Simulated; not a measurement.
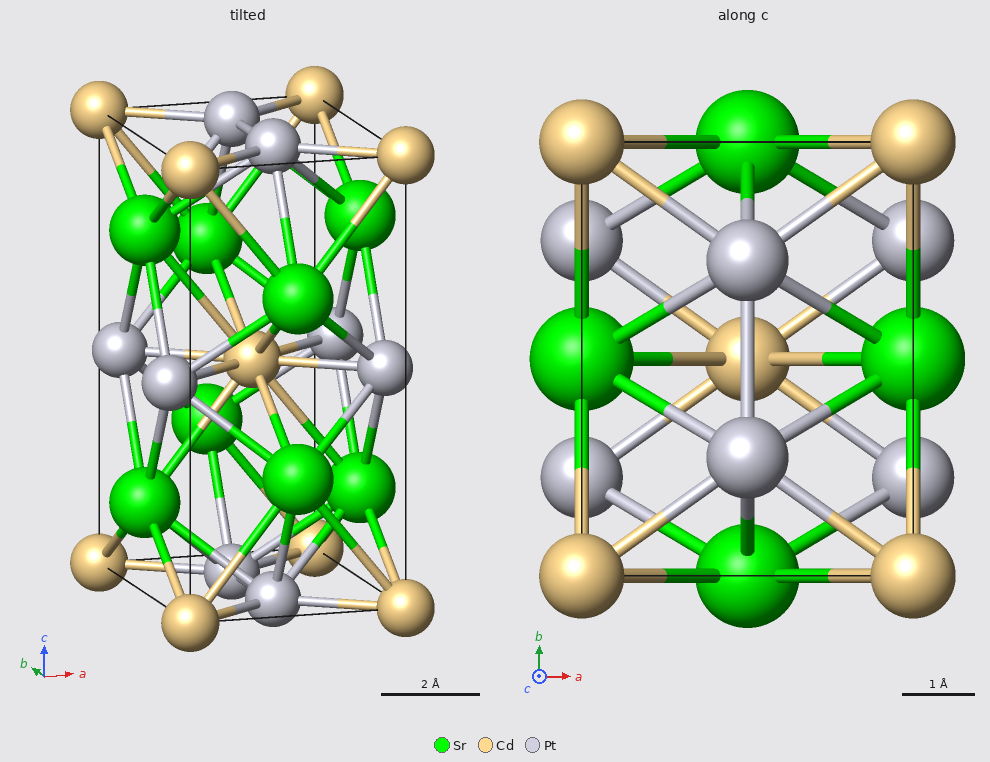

Ball-and-stick representation of a periodic structure, projected slightly off an axis and along the c axis. The box is the conventional unit cell; atoms on or close to its faces, edges and corners are drawn wherever they repeat.

The cell is given by a = 4.626 Å, b = 6.056 Å, c = 9.474 Å, α = 90.00°, β = 90.00°, γ = 90.00°.

Bonding distances used: Cd–Pt up to 3.18 Å, Cd–Sr up to 3.76 Å, Pt–Pt up to 3.08 Å, Pt–Sr up to 3.68 Å (cut-off distances).

What ratio of elements does the structure have?

Sr2CdPt2. The cell holds 4 Sr, 2 Cd, 4 Pt, counting shared atoms by their share.

Which of the Bravais lattices applies?

Body-centred orthorhombic.

Which of the 230 space groups is it?

Immm (No. 71), with Sr on 4j, Cd on 2a and Pt on 4h.

Does the bonding give isolated units, chains, sheets or a framework?

The bonds build a three-dimensional framework.

The cell started as a structure based on an entry of the Crystallography Open Database. The cell was then strained or its atoms displaced on purpose. It was set up as input for a calculation with the program.

Run time: the PBEsol fixed-volume relaxation behind this (5 atoms in its input) was stopped at its time limit after 5.3 min of wall time on one thread of Arm Neoverse V1, with a peak memory of 0.89 GiB. The host was shared with other jobs. The program was a development build.
